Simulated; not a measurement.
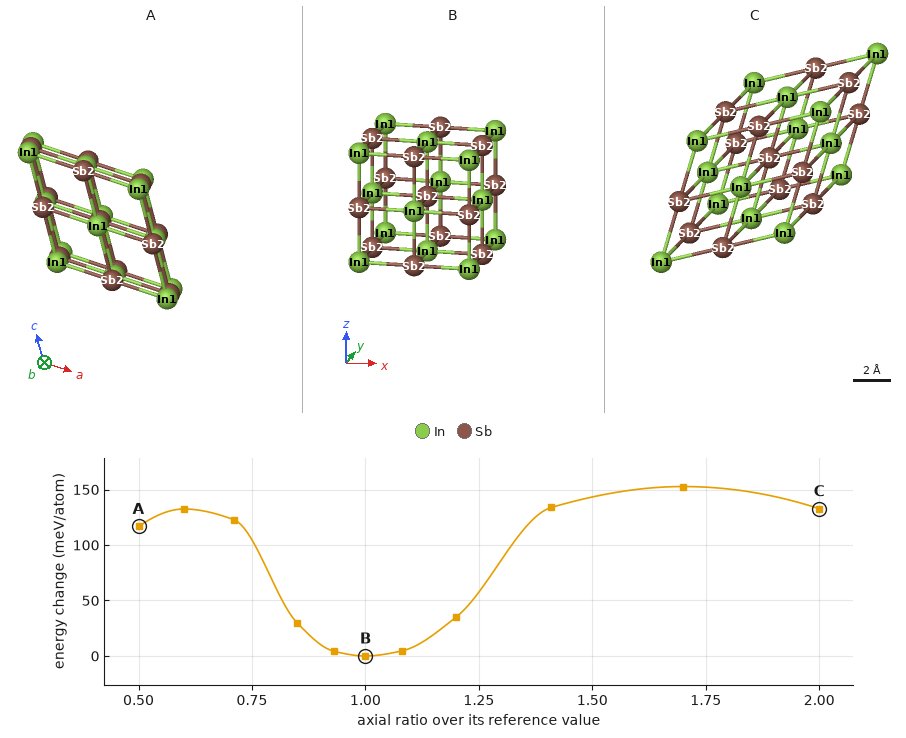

Energy scan for a crystal of InSb (Fm-3m), in which the ratio of the cell's length along [111] to its lengths across, counted as 1 for the reference, is changed at fixed volume (a trigonal path), with the atoms kept at their fractional coordinates. x, y and z are the Cartesian axes of the input. The lettered frames are marked on the plot. Style: ball-and-stick. Shown: the conventional cell (4 times the calculation's cell), slightly off an axis. Lengths and directions refer to the drawn axes.

Computed with DFT PBEsol, scalar-relativistic, plane waves, PAW. (plane-wave cutoff 420 eV; k-point mesh 16 × 16 × 16; occupations gaussian; smearing width 0.15 eV; no spin polarisation). Energies (free energies at the smearing named) are counted from the cell as listed in its source, which wasn't relaxed.

Q: Describe the profile.

A: The lowest computed point lies at the relative ratio 1.00 (0.0 meV/atom). Local maxima lie at 0.60 (132.5 meV/atom), 1.70 (152.7 meV/atom). At the ends of the scan the energy is 116.7 meV/atom (0.50) and 132.7 meV/atom (2.00). The unrelaxed reference is under a pressure of −2.7 GPa. The distortion takes the space group from Fm-3m to R-3m, except for Pm-3m at 0.50. At the relative ratio 2.00 the cell of the drawing goes a 6.147 → 6.900 Å, b 6.147 → 6.900 Å, c 6.147 → 6.900 Å, α 90.0° → 60.0°, β 90.0° → 60.0°, γ 90.0° → 60.0°.

Time and hardware: 11 of the runs behind this (PBEsol single point; inputs of 2 atoms) took 7.6 to 35 s of wall time each (median 24 s), on one thread of Intel Xeon Platinum 8259CL (Skylake/Cascade Lake). Launch command: `dft run input.yaml --threads 1 --pin off --max-ram 2560MiB --backend cpu --events-out ev --progress --plain --runs-dir out`. The hosts were shared, so the times are rough. The program was a development build.
